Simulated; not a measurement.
Single-point calculation, with input and output: Cu

The run: single-point calculation of Cu (Fm-3m, 1 atom in the cell). Method and program: DFT PBEsol, scalar-relativistic, plane waves, PAW, no spin polarisation.

The structure derives from an entry of the Crystallography Open Database.

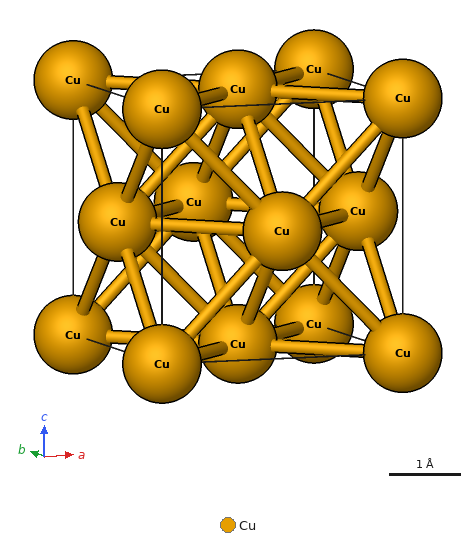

The structure (ball-and-stick view of the cell 4 times as large as that of the calculation, set on its symmetry axes, seen slightly off an axis). An atom can appear more than once, as a periodic image. Near neighbours in the periodic cell (some may lie outside the picture): Cu has 12 Cu at 2.56 Å.

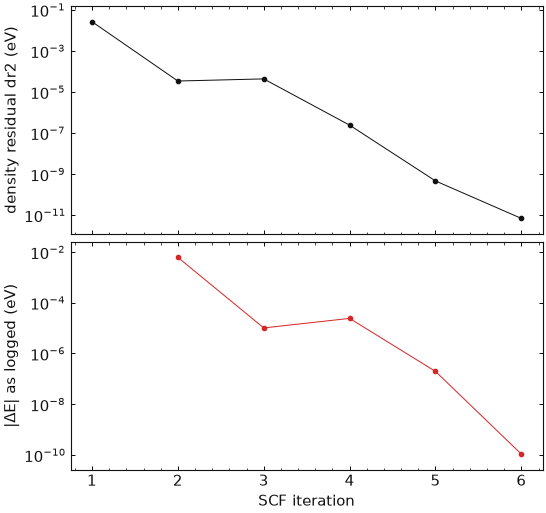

Convergence of the self-consistent field: density residual dr2 and size of the energy change against the SCF iteration. The residual falls almost steadily, with no more than small rises.

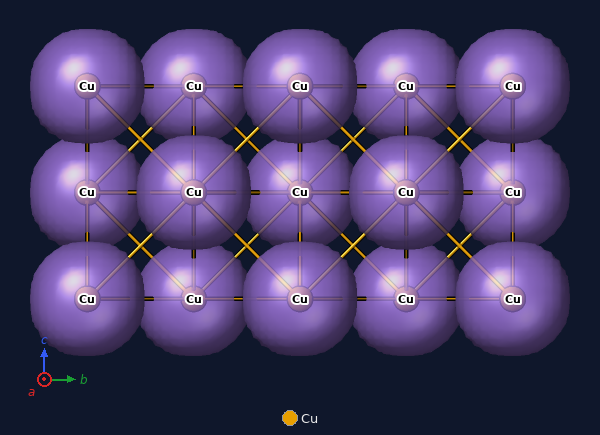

Isosurface of the valence electron density at 0.4 e/Å³ (purple), seen along the a axis. Sticks mark near contacts. The outline is the cell set on symmetry axes. At this value the density breaks into separate islands; it holds about 90 % of the electrons treated as valence (semicore included). It is pinched off along the Cu–Cu (2.56 Å) contacts. On the grid the lowest density along these lines, outside the cores, is 0.27 e/Å³ (Cu–Cu, 2.56 Å). In a PAW calculation such maps are meaningful between the atoms, not at the nuclei.

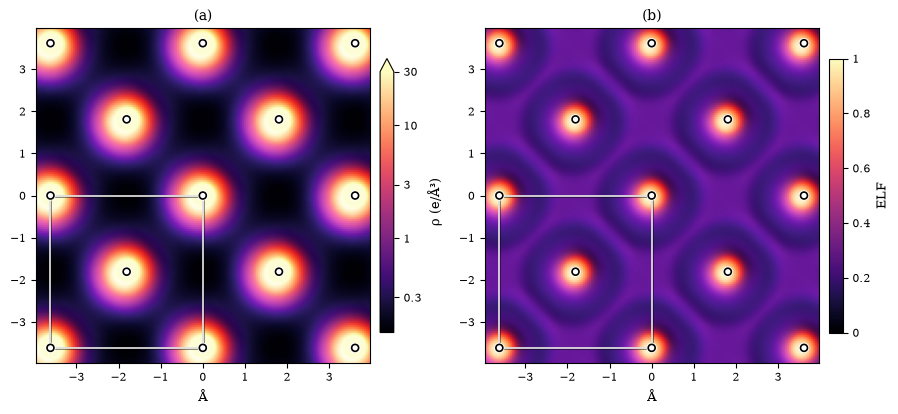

(a) valence charge density (pseudo); (b) ELF on the (001) plane of the conventional cell. Circles mark the nuclei in the plane (Cu). Cu–Cu (2.56 Å): the density is about 0.27 e/Å³ at the midpoint; the ELF is about 0.20 at the midpoint (no shared electron pair). Away from the nuclei the density in this plane falls to 0.15 e/Å³ at its lowest. The strong features right at Cu lie inside the PAW spheres (semicore, d or f shells) and say nothing about bonding.

These pictures come from the run below.

## Input
```yaml
crystal:
  lattice:
    - [0.0, 1.8075, 1.8075]
    - [1.8075, 0.0, 1.8075]
    - [1.8075, 1.8075, 0.0]
  atoms:
    - { symbol: Cu, position: [0.0, 0.0, 0.0] }
basis:
  ecutwfc: 420
kpoints:
  mp_grid: { grid: [22, 22, 22] }
hamiltonian:
  xc: pbesol
scf:
  occupations: { method: gaussian, width: 0.15 }
output:
  forces: true
  stress: true
  eigenvalues: true
  write_density: true
  write_potential: true
  elf: true
  volumetric_format: npy
```

Run as:
```bash
dft run input.yaml --threads 1 --pin off --max-ram 2560MiB --backend cpu --events-out ev --progress --plain --runs-dir out
```

## Log
```
Engine: dft, aarch64-unknown-linux-gnu
Pseudopotentials: kind: paw
Pseudopotential: Cu, paw, valence charge 19, recommended cutoff 420 eV (normal), Cu.paw
Functional definition: PBEsol
  exchange = pbesol_x
  correlation = pbesol_c
Crystal: 1 atoms, lattice volume = 11.810 Å³
Basis set: ecut = 420 eV, 259 PW (Γ), exchange–correlation on 36×36×36 points (8 copies of the dense FFT grid, shifted against one another)
Bands: 14, of which v1, the nominal top of the filled ones, is band 10 counted from 1 (9 counted from 0)
Symmetry: 48 space group operations
Space group: Fm-3m (ITA 225), of the structure as read, at distance tolerance 2.3e-5 Å
k-points: 328 of 10648
Non-local potential: Cu, projectors of the file, l = 0: 3, l = 1: 2, l = 2: 3, l = 3: 1
PAW form: soft (Blöchl's): semilocal exchange-correlation on the pseudo side does not see the compensation charge
PAW frozen core: Cu, regenerated for the run's functional, and the local potential with it (the file was generated under x = pbe(κ = 0.804, μ = 0.2195149727645171), c = pbe(β = 0.06672455060314922))
PAW one-centre angular grid: Cu, 590 points (default); XC on 64 Gauss nodes
Initial density: superposition of atomic densities (neutral atoms: chi_scale 0, normalization atom), corrected by the library's trained network
Initial wavefunctions: pseudopotential atomic-orbital guess
Functional: x = pbesol(κ = 0.804, μ = 0.12345679012345678), c = pbesol(β = 0.046)
SCF iter   1: F=—  HF=-6588.771124 eV  |F-HF|=—  |Δ(HF+E_count)|=         —  Δρ=2.07e-2  dr2=2.63e-2  ethr=1.77e-3  ⟨swp⟩=5.0  Hψ=22565  notcnv=0
preconditioner: auto → none  [metal: Δε(μ)=0.044 eV  Ē_g=16.908 eV  σ=0.150 eV  W_gap=0.16  n_scr=0 (ndim 8)  ℏωp=35.8 eV  f_vac=0.000  D(μ)=0.26/eV (n_scr^D=0)]
SCF iter   2: F=—  HF=-6588.765032 eV  |F-HF|=—  |Δ(HF+E_count)|=   6.09e-3  Δρ=8.91e-4  dr2=3.39e-5  ethr=1.38e-4  ⟨swp⟩=2.7  Hψ=9207  notcnv=0  defer=45
SCF iter   3: F=—  HF=-6588.765022 eV  |F-HF|=—  |Δ(HF+E_count)|=   1.01e-5  Δρ=9.39e-4  dr2=4.30e-5  ethr=1.78e-7  ⟨swp⟩=2.0  Hψ=7673  notcnv=0  defer=45
SCF iter   4: F=—  HF=-6588.765046 eV  |F-HF|=—  |Δ(HF+E_count)|=   2.40e-5  Δρ=7.00e-5  dr2=2.41e-7  ethr=1.78e-7  ⟨swp⟩=1.0  Hψ=4476  notcnv=0  defer=45
iter 5 did not close the SCF: its close was put off for the readings that it lacked (scf_convergence_deferred on its scf_iter line)
SCF iter   5: F=-6588.765046 eV  HF=-6588.765046 eV  |F-HF|=2.63e-10  |Δ(HF+E_count)|=   1.95e-7  Δρ=2.74e-6  dr2=4.62e-10  ethr=1.27e-9  ⟨swp⟩=2.2  Hψ=6754  notcnv=0  defer=45
SCF iter   6: F=-6588.765046 eV  HF=-6588.765046 eV  |F-HF|=2.09e-11  |Δ(HF+E_count)|=  1.07e-10  Δρ=4.12e-7  dr2=6.92e-12  ethr=2.43e-12  ⟨swp⟩=5.2  Hψ=23960  notcnv=0
SCF 1 converged in 6 iterations: F = -6588.765046 eV  dr2 = 6.92e-12
  greatest PAW one-centre occupation: 1.000 electrons in one spin orbital (limit 2), on the Cu atom at site 0 (counted from 0), in its partial waves of l = 0
SCF converged after 6 iterations
Free energy (F): -6588.765046 eV
Harris-Foulkes:  -6588.765046 eV  (|F-HF|=2.09e-11)
Internal energy: -6588.762207 eV  (E = F + TS)
E sigma→0 (E₀):  -6588.763626 eV
Entropy (-TS):   -0.002839 eV (-2.839 meV/atom)
Fermi energy:    16.574175 eV
--- Per-component energies (eV) ---
  E_band       = -361.196280
  E_kinetic    = 300.049776
  E_local      = -4049.560015  (includes V_loc(G=0)·N_el)
  E_nonlocal   = 391.544147
  E_hartree    = 1780.778883
  E_xc         = -88.981916
  E_vxc        = -115.330221  (∫ρ·V_xc dr)
  E_paw        = -1626.345856  (= ΣΔE_a)
  E_vpaw       = -449.458204  (= ΣTr[D̂ρ^β])
  E_aug_tail   = 0.000269  (compensation charges beyond the density's cutoff)
  E_ewald      = -3296.453696
  E_core_change = 0.206202  (= ΣΔE_core)
  E_smearing   = -0.002839  (= −TS)
  E_closure    = -0.000000  (closes the sum)
  Σ components = -6588.765046   (vs F -6588.765046, Δ=0.00e0)
--- Forces (eV/Å), atoms counted from 1 ---
  atom   1  Cu    -0.00000000     0.00000000    -0.00000000
  max |Σ_I F_I| component: 4.93e-32 eV/Å
--- Stress (GPa, compression-positive) ---
       -6.476561      -0.000000       0.000000
       -0.000000      -6.476561       0.000000
        0.000000      -0.000000      -6.476561
  P = ⅓ Tr σ = -6.4766 GPa (-64.766 kbar)
--- Band table (eV; the first three rows and the last of 328) ---
  k-point 0: bands = ["-95.6691", "-53.1317", "-53.1317", "-53.1317", "7.1370", "13.5803", "13.5803", "13.5803", "14.4239", "14.4239", "39.1686", "41.6568", "41.6568", "41.6568"]
  k-point 1: bands = ["-95.6688", "-53.1339", "-53.1320", "-53.1320", "7.2125", "13.5638", "13.5950", "13.5950", "14.4179", "14.4179", "38.7609", "40.5760", "41.3976", "41.3976"]
  k-point 2: bands = ["-95.6679", "-53.1403", "-53.1330", "-53.1330", "7.4374", "13.5173", "13.6354", "13.6354", "14.4037", "14.4037", "37.0265", "39.9208", "40.8698", "40.8698"]
  k-point 327: bands = ["-95.6505", "-53.2087", "-53.1999", "-53.1740", "12.4259", "12.8973", "13.2306", "14.3966", "15.1428", "22.1059", "23.3827", "24.7310", "25.4747", "43.3939"]
```

## Key numbers

- outcome: converged
- space group (tolerance 0.01 Å): Fm-3m (225)
- electrons treated: 19
- free energy: −6588.7650 eV
- Fermi energy: 16.574 eV
- gap on the k-point mesh: none (metallic)
- pressure: −6.48 GPa
- largest force (length of the vector): under 0.001 eV/Å
- hardware: 1 thread of Arm Neoverse V1, 24 GiB of memory available, shared host
- wall time: 4.4 s
- peak memory: 0.3 GiB

## Notes

The cell is under a tension of 6.5 GPa at this level, so it is not at its volume of zero pressure.
